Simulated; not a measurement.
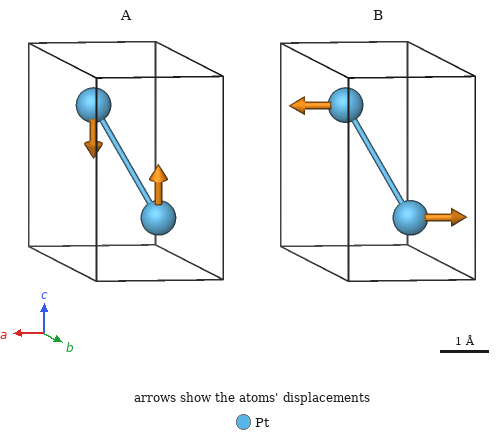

Modes of solid Pt relaxed at 35 GPa, space group P6₃/mmc (No. 194), at the zone centre (one member of each degenerate set). Displacements are drawn as orange arrows; their common scale and sign are arbitrary. Style: ball-and-stick. Shown: the cell of the calculation, from a free direction.

Level of theory: DFT PBE, scalar-relativistic, plane waves, PAW.

The frequencies depend somewhat on the k-mesh and the smearing.

Question: Give the symmetry species and the selection rules of each.

Answer: A is B₁g, silent by symmetry (neither infrared- nor Raman-active) (225 cm⁻¹). B is E₂g, Raman-active by symmetry (54 cm⁻¹). The crystal has a centre of inversion, so no mode is both. In a metal the free carriers screen the infrared response.

Timing: the PBE phonon run behind this took 86 s on one thread of Arm Neoverse V1, with a peak memory of 1.1 GiB. The host was shared, and the program was a development build.
